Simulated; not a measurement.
The coordinates of a crystal:

```
CELL_PARAMETERS angstrom
3.84025 0.00000 0.00000
0.00000 3.84025 0.00000
0.00000 0.00000 5.29517
ATOMIC_POSITIONS crystal
Si 0.50000 0.50000 0.50000
Si 0.00000 0.50000 0.25000
Si 0.00000 0.00000 0.00000
Si 0.50000 0.00000 0.75000
```

### What does this file describe?

The element is silicon. It is body-centred tetragonal, space group I4_1/amd (No. 141). The cell holds four atoms. Si bonds to four Si in a tetrahedral arrangement at 2.33 Å. The bonds build a three-dimensional framework.

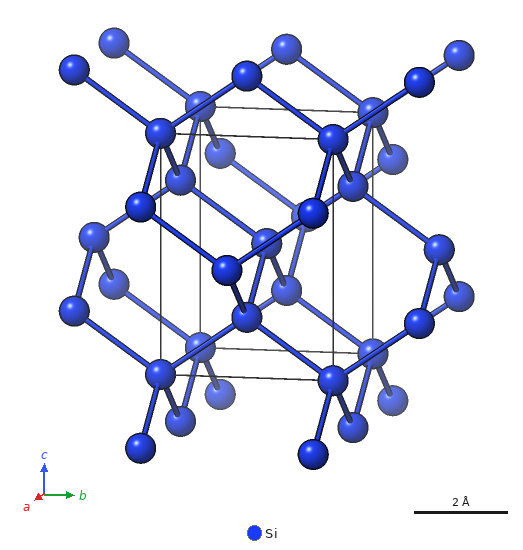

Crystal structure, ball-and-stick style, seen slightly off an axis. The conventional unit cell is drawn as a box. Neighbours across the faces are drawn wherever a bond reaches them.

Its origin is a measured structure from the Crystallography Open Database. The cell was then strained or its atoms displaced on purpose. A calculation with the program used it as input.

The r2SCAN single point behind this (2 atoms in its input) took 12 s on one thread of Intel Xeon at 2.5 GHz (Skylake/Cascade Lake), with a peak memory of 0.45 GiB. The host was shared, and the program was a development build.
